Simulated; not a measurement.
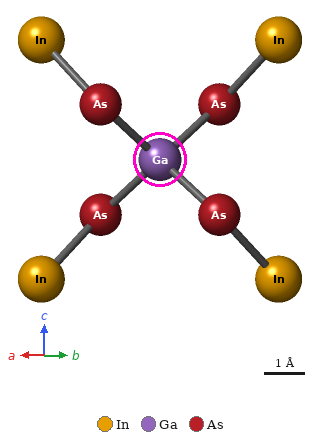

Perfect InGaAs$_{2}$. A ball-and-stick model of the atoms within 4.6 Å of one point, in a slice 3.4 Å thick across the line of sight, seen along [110].

Computed with DFT PBE, scalar-relativistic, plane waves, PAW. (plane-wave cutoff 420 eV; k-point mesh 3 × 3 × 3; occupations gaussian; smearing width 0.1 eV; collinear spin) The cell is small and the k-mesh coarse, so the numbers are rough. The axes drawn are those of the host's conventional cell.

A gallium atom is replaced by manganese at the ringed place, in charge state 0. The supercell has 32 sites, and the atoms are relaxed at the host's cell.

How do the neighbours respond?

Answer. In the host the Ga atom has 4 As at 2.52 Å; the Mn atom ends with 4 As at 2.49 Å. Of the host's atoms, an arsenic atom moves furthest from its site, by 0.08 Å. Relaxing the atoms from the host's sites lowers the energy by 0.05 eV. At a tolerance of 0.02 Å the relaxed supercell has space group I-42m.

The relaxed defect, seen from the same direction:

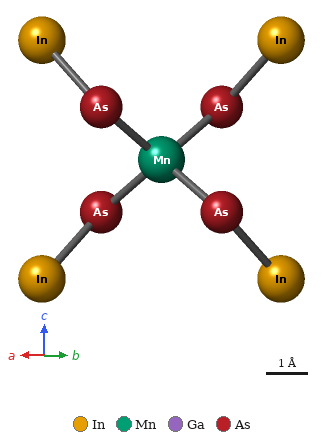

Wall-clock times with 32 atoms in the input, where recorded: PBE single point, 57 s; PBE relaxation, 7.9 min. They ran on 4 threads of Intel Xeon Platinum 8259CL (Skylake/Cascade Lake). This isn't a like-for-like benchmark. The machines were shared, and the program was a development build.
